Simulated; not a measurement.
# Single-point calculation of Hf4S8F (charge −1)

Hf4S8F (defect cell, 13 atoms in the cell, total charge −1), computed with DFT PBE+D3(BJ), scalar-relativistic, plane waves, PAW, no spin polarisation.

The structure derives from a Materials Project entry. Figures and captions count atoms from 1; the log counts them from 0 in places.

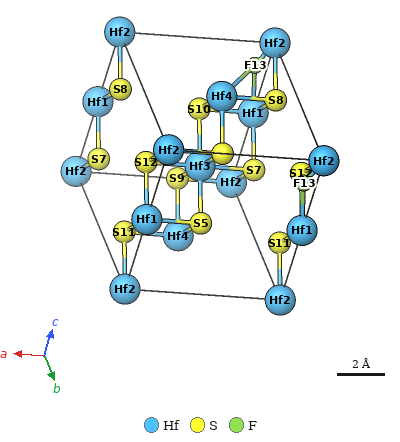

Figure 1. The structure (ball-and-stick view of the cell of the calculation, seen at an oblique angle; atoms are numbered from 1 in the order of the input).

### Input file
```yaml
crystal:
  lattice:
    - [-3.6063452515, 0.0, 5.7701083843]
    - [-3.6063452515, 0.0, -5.7701083843]
    - [3.6063452515, -6.2463732052, 0.0]
  atoms:
    - { symbol: Hf, position: [0.0, 0.0, 0.5] }
    - { symbol: Hf, position: [0.0, 0.0, 1.0] }
    - { symbol: Hf, position: [0.5, 0.5, 0.5] }
    - { symbol: Hf, position: [0.5, 0.5, 1.0] }
    - { symbol: S, position: [0.5404901793, 0.792843154, 0.3333333333] }
    - { symbol: S, position: [0.5404901793, 0.792843154, 0.8333333333] }
    - { symbol: S, position: [0.0404901793, 0.292843154, 0.3333333333] }
    - { symbol: S, position: [0.0404901793, 0.292843154, 0.8333333333] }
    - { symbol: S, position: [0.4595098207, 0.207156846, 0.1666666667] }
    - { symbol: S, position: [0.4595098207, 0.207156846, 0.6666666667] }
    - { symbol: S, position: [0.9595098207, 0.707156846, 0.1666666667] }
    - { symbol: S, position: [0.9595098207, 0.707156846, 0.6666666667] }
    - { symbol: F, position: [0.0833333333, 0.0, 0.8333333333] }
total_charge: -1
basis:
  ecutwfc: 420
kpoints:
  mp_grid: { grid: [4, 4, 4] }
hamiltonian:
  xc: pbe
  dispersion: d3bj
scf:
  occupations: { method: gaussian, width: 0.05 }
output:
  forces: true
  stress: true
  eigenvalues: true
  write_density: true
  write_potential: true
  elf: true
  volumetric_format: npy
```

Hardware: 4 threads of AMD EPYC (Zen 5), 32 GiB of memory available, shared host.

Launch command:
```bash
dft run input.yaml --threads 4 --pin off --max-ram 8192MiB --backend cpu --events-out ev --progress --plain --runs-dir out
```

### Output
```
Engine: dft, x86_64-unknown-linux-gnu
Pseudopotentials: kind: paw
Pseudopotential: Hf, paw, valence charge 26, recommended cutoff 420 eV (normal), Hf.paw
Pseudopotential: S, paw, valence charge 6, recommended cutoff 420 eV (normal), S.paw
Pseudopotential: F, paw, valence charge 7, recommended cutoff 420 eV (normal), F.paw
Functional definition: PBE
  parameter kappa = 0.804
  parameter beta = 0.06672455060314922
  exchange = pbe_x(kappa = kappa, mu = beta*pi^2/3)
  correlation = pbe_c(beta = beta)
Crystal: 13 atoms, lattice volume = 259.962 Å³
Basis set: ecut = 420 eV, 5055 PW (Γ), exchange–correlation on 96×96×100 points (8 copies of the dense FFT grid, shifted against one another)
Bands: 96, of which v1, the nominal top of the filled ones, is band 80 counted from 1 (79 counted from 0)
Symmetry: 1 space group operations
Space group: P1 (ITA 1), of the structure as read, at distance tolerance 6.4e-5 Å
k-points: 36 of 64 (time reversal used)
Non-local potential: Hf, projectors of the file, l = 0: 3, l = 1: 2, l = 2: 2, l = 3: 3
Non-local potential: S, projectors of the file, l = 0: 2, l = 1: 2, l = 2: 2
Non-local potential: F, projectors of the file, l = 0: 2, l = 1: 2, l = 2: 1
PAW form: soft (Blöchl's): semilocal exchange-correlation on the pseudo side does not see the compensation charge
PAW one-centre angular grid: Hf, 590 points (default); XC on 64 Gauss nodes
PAW one-centre angular grid: S, 110 points (default); XC on 64 Gauss nodes
PAW one-centre angular grid: F, 110 points (default); XC on 64 Gauss nodes
Initial density: superposition of atomic densities (neutral atoms scaled as one to the charged cell's electrons: chi_scale 0, normalization atom), corrected by the library's trained network
Initial wavefunctions: pseudopotential atomic-orbital guess
Functional: x = pbe(κ = 0.804, μ = 0.2195149727645171), c = pbe(β = 0.06672455060314922)
SCF iter   1: F=—  HF=-70910.023378 eV  |F-HF|=—  |Δ(HF+E_count)|=         —  Δρ=3.65e-2  dr2=7.66e0  ethr=1.77e-3  ⟨swp⟩=4.2  Hψ=13569  notcnv=0  defer=116
preconditioner: auto → Resta (q_TF=auto, 2.516 Å⁻¹)  ε∞=5.9  [insulator: Δε(μ)=0.355 eV  Ē_g=11.735 eV  σ=0.050 eV  W_gap=1.00  n_scr=70 (ndim 8)  ℏωp=26.1 eV  f_vac=0.050  D(μ)=0.00/eV (n_scr^D=0)  ε∞_Penn≈5.9]
SCF iter   2: F=—  HF=-70908.348766 eV  |F-HF|=—  |Δ(HF+E_count)|=    1.67e0  Δρ=1.11e-2  dr2=5.70e-1  ethr=1.77e-3  ⟨swp⟩=3.0  Hψ=7186  notcnv=0  defer=349
preconditioner: auto → LDOS  [metal: Δε(μ)=0.025 eV  Ē_g=12.165 eV  σ=0.050 eV  W_gap=0.27  n_scr=70 (ndim 8)  ℏωp=26.1 eV  f_vac=0.054  D(μ)=4.32/eV (n_scr^D=16)  β→1.0]
SCF iter   3: F=—  HF=-70908.188179 eV  |F-HF|=—  |Δ(HF+E_count)|=   1.61e-1  Δρ=5.68e-3  dr2=8.67e-2  ethr=3.56e-4  ⟨swp⟩=3.1  Hψ=6303  notcnv=0  defer=349
SCF iter   4: F=—  HF=-70908.124100 eV  |F-HF|=—  |Δ(HF+E_count)|=   6.41e-2  Δρ=4.58e-3  dr2=5.02e-2  ethr=5.42e-5  ⟨swp⟩=2.0  Hψ=6214  notcnv=0  defer=349
SCF iter   5: F=—  HF=-70908.123574 eV  |F-HF|=—  |Δ(HF+E_count)|=   5.26e-4  Δρ=2.67e-3  dr2=1.84e-2  ethr=3.14e-5  ⟨swp⟩=2.0  Hψ=5340  notcnv=0  defer=349
SCF iter   6: F=—  HF=-70908.122722 eV  |F-HF|=—  |Δ(HF+E_count)|=   8.52e-4  Δρ=1.75e-3  dr2=9.73e-3  ethr=1.15e-5  ⟨swp⟩=2.0  Hψ=4082  notcnv=0  defer=349
SCF iter   7: F=—  HF=-70908.121430 eV  |F-HF|=—  |Δ(HF+E_count)|=   1.29e-3  Δρ=1.15e-3  dr2=2.91e-3  ethr=6.08e-6  ⟨swp⟩=2.0  Hψ=4541  notcnv=0  defer=349
SCF iter   8: F=—  HF=-70908.121048 eV  |F-HF|=—  |Δ(HF+E_count)|=   3.82e-4  Δρ=5.57e-4  dr2=5.81e-4  ethr=1.82e-6  ⟨swp⟩=2.0  Hψ=5414  notcnv=0  defer=349
SCF iter   9: F=—  HF=-70908.120967 eV  |F-HF|=—  |Δ(HF+E_count)|=   8.11e-5  Δρ=1.76e-4  dr2=8.08e-5  ethr=3.63e-7  ⟨swp⟩=2.0  Hψ=5846  notcnv=0  defer=349
SCF iter  10: F=—  HF=-70908.120756 eV  |F-HF|=—  |Δ(HF+E_count)|=   2.10e-4  Δρ=7.24e-5  dr2=1.46e-5  ethr=5.05e-8  ⟨swp⟩=2.0  Hψ=6195  notcnv=0  defer=349
SCF iter  11: F=—  HF=-70908.120758 eV  |F-HF|=—  |Δ(HF+E_count)|=   1.18e-6  Δρ=3.62e-5  dr2=4.75e-6  ethr=9.13e-9  ⟨swp⟩=2.0  Hψ=5918  notcnv=0  defer=349
SCF iter  12: F=—  HF=-70908.120757 eV  |F-HF|=—  |Δ(HF+E_count)|=   5.58e-7  Δρ=9.25e-6  dr2=2.76e-7  ethr=2.97e-9  ⟨swp⟩=2.0  Hψ=5810  notcnv=0  defer=349
SCF iter  13: F=-70908.120757 eV  HF=-70908.120757 eV  |F-HF|=5.10e-8  |Δ(HF+E_count)|=   2.31e-8  Δρ=4.29e-6  dr2=7.51e-8  ethr=6.25e-11  ⟨swp⟩=15.6  Hψ=28916  notcnv=0
SCF 1 converged in 13 iterations: F = -70908.120757 eV  dr2 = 7.51e-8
  greatest PAW one-centre occupation: 0.999 electrons in one spin orbital (limit 2), on the Hf atom at site 1 (counted from 0), in its partial waves of l = 3
```

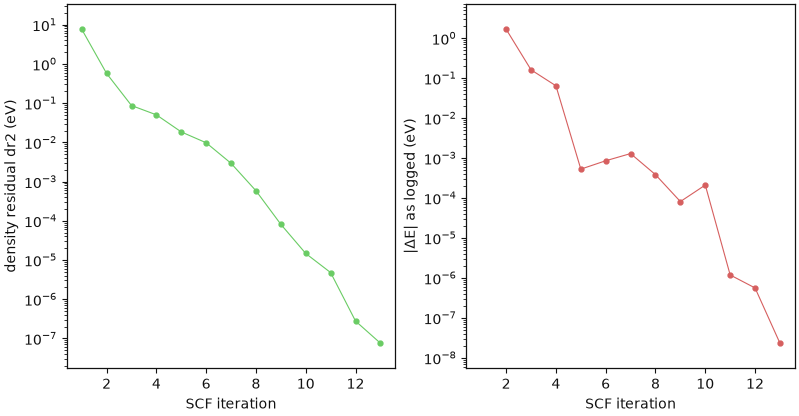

Figure 2. Convergence of the self-consistent field: density residual dr2 and size of the energy change against the SCF iteration. The residual falls at every step.

```
SCF converged after 13 iterations
Free energy (F): -70908.120757 eV
Harris-Foulkes:  -70908.120757 eV  (|F-HF|=5.10e-8)
Internal energy: -70908.115425 eV  (E = F + TS)
E sigma→0 (E₀):  -70908.118091 eV
Entropy (-TS):   -0.005332 eV (-0.410 meV/atom)
Fermi energy:    11.032680 eV
--- Per-component energies (eV) ---
  E_band       = -730.685762
  E_kinetic    = 2808.744002
  E_local      = -33975.188541  (includes V_loc(G=0)·N_el)
  E_nonlocal   = -4661.866345
  E_hartree    = 15709.382628
  E_xc         = -2077.172529
  E_vxc        = -1893.246702  (∫ρ·V_xc dr)
  E_paw        = -32723.110736  (= ΣΔE_a)
  E_vpaw       = 5572.083347  (= ΣTr[D̂ρ^β])
  E_aug_tail   = 0.002183  (compensation charges beyond the density's cutoff)
  E_ewald      = -15984.651352
  E_disp       = -4.254734  (pairwise vdW)
  E_smearing   = -0.005332  (= −TS)
  E_closure    = 0.000000  (closes the sum)
  E_deformation_potential = -16.851610  (in the stress; not in F)
  Σ components = -70908.120757   (vs F -70908.120757, Δ=0.00e0)
--- Forces (eV/Å), atoms counted from 1 ---
  atom   1  Hf    -0.75995097     1.31085373    -0.47102612
  atom   2  Hf    25.09766716   -28.64984562   -12.97740919
  atom   3  Hf    -0.80393839    -0.43369028     0.80984448
  atom   4  Hf    -0.38044429    -0.08669873    -0.28605705
  atom   5  S      0.03152869     0.05775193    -0.00881373
  atom   6  S      0.29227285     0.01839213    -0.34416159
  atom   7  S      0.08877113    -0.49358938    -0.24264982
  atom   8  S     -2.22526913    -0.11784967    -4.77382393
  atom   9  S     -0.52445359    -1.28457439     0.47542472
  atom  10  S      0.06828016    -0.11584679     0.13978403
  atom  11  S      0.17733790    -0.28203412     0.15626587
  atom  12  S      7.98285626     8.60563875     7.03253085
  atom  13  F    -29.04476107    21.47125517    10.49006040
  max |Σ_I F_I| component: 2.37e-4 eV/Å
--- Stress (GPa, compression-positive) ---
       18.921624     -11.236990      -0.053073
      -11.236987      27.753603      13.010795
       -0.053072      13.010796      14.323595
  P = ⅓ Tr σ = 20.3329 GPa (203.329 kbar)
--- Band table (eV; the first three rows and the last of 36) ---
  k-point 0: bands = ["-52.1651", "-52.1369", "-52.0275", "-51.7180", "-26.6870", "-20.9951", "-20.8480", "-20.7817", "-20.7591", "-20.6959", "-20.6724", "-20.5709", "-20.5423", "-20.4712", "-20.3782", "-20.3310", "-15.4801", "-5.3250", "-3.3820", "-3.1142", "-2.6356", "-2.1783", "-2.1465", "-2.1133", "-2.0774", "-2.0675", "-2.0508", "-2.0471", "-2.0356", "-2.0236", "-1.9826", "-1.9735", "-1.9612", "-1.9592", "-1.9475", "-1.9412", "-1.8651", "-1.8050", "-1.7543", "-1.7415", "-1.6694", "-1.6678", "-1.6443", "-1.6248", "-1.6188", "-1.5663", "-1.5021", "-1.4180", "-1.3778", "-1.3484", "-1.3085", "-1.2306", "-0.9868", "-0.0886", "0.6989", "1.2831", "4.8089", "4.8445", "5.1826", "5.4888", "6.2553", "6.4770", "6.9175", "7.1126", "7.1514", "7.2464", "7.2838", "7.3791", "7.5467", "7.7879", "8.2025", "8.2753", "8.5780", "8.7950", "8.8814", "9.3000", "9.5622", "9.7674", "9.9033", "10.8854", "11.0219", "11.2040", "11.4474", "12.1955", "12.3894", "12.8277", "13.9167", "14.0672", "14.0864", "14.2147", "14.4369", "14.8719", "15.2088", "15.3092", "15.4144", "15.5359"]
  k-point 1: bands = ["-52.1649", "-52.1370", "-52.0275", "-51.7180", "-26.6864", "-20.9960", "-20.8305", "-20.7787", "-20.7523", "-20.7115", "-20.6749", "-20.5647", "-20.5435", "-20.4798", "-20.3896", "-20.3319", "-15.4695", "-5.3266", "-3.3754", "-2.9992", "-2.6427", "-2.2308", "-2.1557", "-2.1200", "-2.0828", "-2.0681", "-2.0616", "-2.0469", "-2.0386", "-2.0279", "-1.9857", "-1.9624", "-1.9601", "-1.9480", "-1.9415", "-1.9255", "-1.8531", "-1.7994", "-1.7565", "-1.7122", "-1.6697", "-1.6571", "-1.6424", "-1.6273", "-1.6094", "-1.5759", "-1.5095", "-1.4508", "-1.4137", "-1.3839", "-1.3453", "-1.2649", "-1.0605", "-0.0761", "0.7524", "1.2179", "5.1011", "5.1225", "5.4900", "5.7845", "6.1768", "6.3839", "6.7369", "6.9568", "7.0751", "7.2343", "7.2936", "7.4517", "7.6740", "7.8836", "7.9432", "8.3407", "8.3744", "8.5398", "8.6606", "8.8187", "9.1268", "9.3551", "9.8177", "11.0149", "11.1485", "11.6712", "11.8303", "12.0028", "12.7017", "13.0706", "13.6133", "13.7175", "13.9382", "14.0805", "14.2941", "14.8517", "15.0966", "15.2690", "15.6235", "15.7085"]
  k-point 2: bands = ["-52.1647", "-52.1372", "-52.0275", "-51.7180", "-26.6854", "-20.9971", "-20.8028", "-20.7759", "-20.7536", "-20.7293", "-20.6766", "-20.5567", "-20.5446", "-20.4902", "-20.4015", "-20.3327", "-15.4588", "-5.3282", "-3.3695", "-2.8471", "-2.6005", "-2.3949", "-2.1544", "-2.1166", "-2.0809", "-2.0785", "-2.0647", "-2.0466", "-2.0410", "-2.0287", "-1.9925", "-1.9630", "-1.9602", "-1.9481", "-1.9414", "-1.9219", "-1.8405", "-1.7834", "-1.7456", "-1.6833", "-1.6700", "-1.6519", "-1.6387", "-1.6256", "-1.6011", "-1.5556", "-1.5463", "-1.4699", "-1.4507", "-1.4101", "-1.3694", "-1.2888", "-1.1529", "-0.0645", "0.8077", "1.1505", "5.6209", "5.6807", "5.7605", "5.8250", "6.0425", "6.3426", "6.8592", "6.9265", "7.0702", "7.1247", "7.2753", "7.3419", "7.4535", "7.5575", "7.6622", "7.9061", "8.3214", "8.4178", "8.6438", "8.7314", "8.9473", "9.2998", "9.4825", "10.9473", "11.4964", "11.5549", "12.4061", "12.6656", "12.7644", "12.8046", "13.2190", "13.3462", "13.8329", "14.0590", "14.1829", "14.8074", "15.3147", "15.3594", "15.4404", "15.7093"]
  k-point 35: bands = ["-52.1647", "-52.1372", "-52.0275", "-51.7180", "-26.6855", "-20.9971", "-20.8028", "-20.7759", "-20.7537", "-20.7293", "-20.6767", "-20.5567", "-20.5446", "-20.4902", "-20.4015", "-20.3328", "-15.4587", "-5.3386", "-3.3329", "-2.8025", "-2.3724", "-2.2972", "-2.2429", "-2.1454", "-2.1133", "-2.0815", "-2.0675", "-2.0470", "-2.0399", "-2.0235", "-1.9838", "-1.9626", "-1.9594", "-1.9481", "-1.9416", "-1.9185", "-1.8949", "-1.8044", "-1.7621", "-1.7285", "-1.6698", "-1.6553", "-1.6392", "-1.6294", "-1.6145", "-1.5714", "-1.5606", "-1.4950", "-1.4532", "-1.4381", "-1.3620", "-1.3272", "-1.1801", "-0.0309", "0.6472", "1.1301", "5.6766", "5.7628", "5.9611", "6.2011", "6.3304", "6.4032", "6.5349", "6.8126", "6.8360", "7.1694", "7.2269", "7.4089", "7.5512", "7.6082", "7.6844", "7.8477", "8.0742", "8.4370", "8.6347", "8.7651", "8.8821", "8.9161", "9.4874", "10.7749", "11.5076", "11.5512", "12.4459", "12.8118", "13.0997", "13.1358", "13.4055", "13.6381", "13.8823", "13.9890", "14.2754", "14.6973", "14.9289", "15.1054", "15.2852", "15.4271"]
```

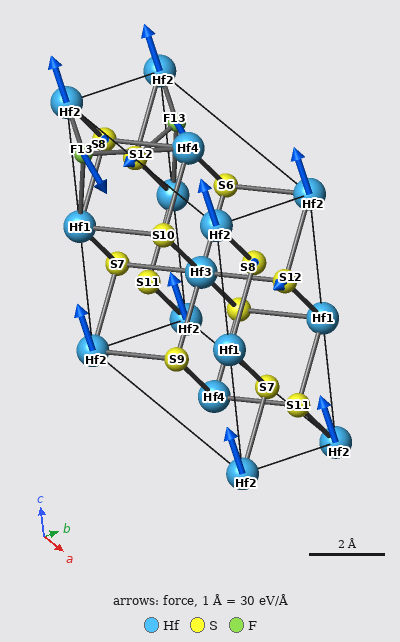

Figure 3. Forces on the atoms as blue arrows (ball-and-stick view of the cell of the calculation, seen slightly off an axis; atoms are numbered from 1 in the order of the input); the smallest are left out. The largest act on Hf2 (40.24 eV/Å); F13 (37.61 eV/Å); S12 (13.68 eV/Å). The geometry is not a stationary point of this energy.

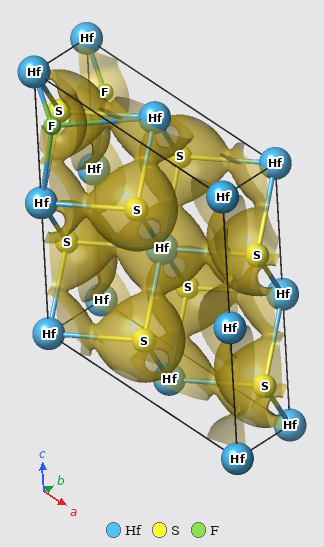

Figure 4. Isosurface of the valence electron density at 0.4 e/Å³ (yellow), seen slightly off an axis. Sticks mark near contacts. The outline is the calculation cell. At this value the density is joined into sheets; it holds about 85 % of the electrons treated as valence (semicore included). On the grid the lowest density along these lines, outside the cores, is 3.6 e/Å³ (Hf–F, 1.46 Å), 1 e/Å³ (S–F, 1.69 Å) and 0.46 e/Å³ (Hf–S, 2.54 Å). The fields are those of the smooth PAW valence density.

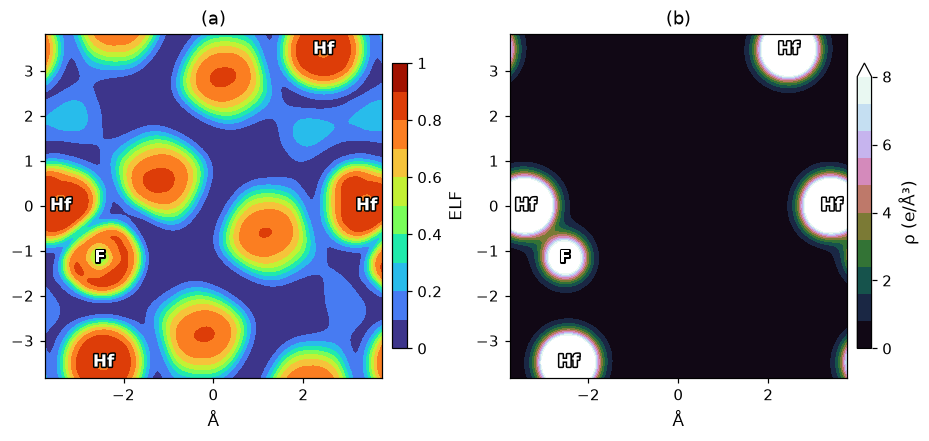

Figure 5. (a) ELF; (b) valence electron density on the (010) plane of the calculation cell. The plane passes through Hf and F nuclei. Hf–F (1.46 Å): ρ at the midpoint is about 4.3 e/Å³, with its minimum of 3.6 e/Å³ about 0.8 Å from Hf; the ELF peaks at about 0.75 in the valence shell of F, 0.4 Å from its nucleus, and drops to about 0.30 between the two atoms. Away from the nuclei the density in this plane falls to 0.03 e/Å³ at its lowest. The strong features right at Hf lie inside the PAW spheres (semicore, d or f shells) and say nothing about bonding.

### Results in brief

| quantity | value |
| --- | --- |
| outcome | converged |
| electrons treated | 160 |
| free energy | −70908.1208 eV |
| Fermi energy | 11.033 eV |
| gap on the k-point mesh | none (metallic) |
| pressure | 20.33 GPa |
| largest force (length of the vector) | 40.238 eV/Å |
| wall time | 13 s (CPU time 52 s) |
| peak memory | 1.2 GiB |

### Notes

Spin–orbit coupling is left out, which matters for Hf.
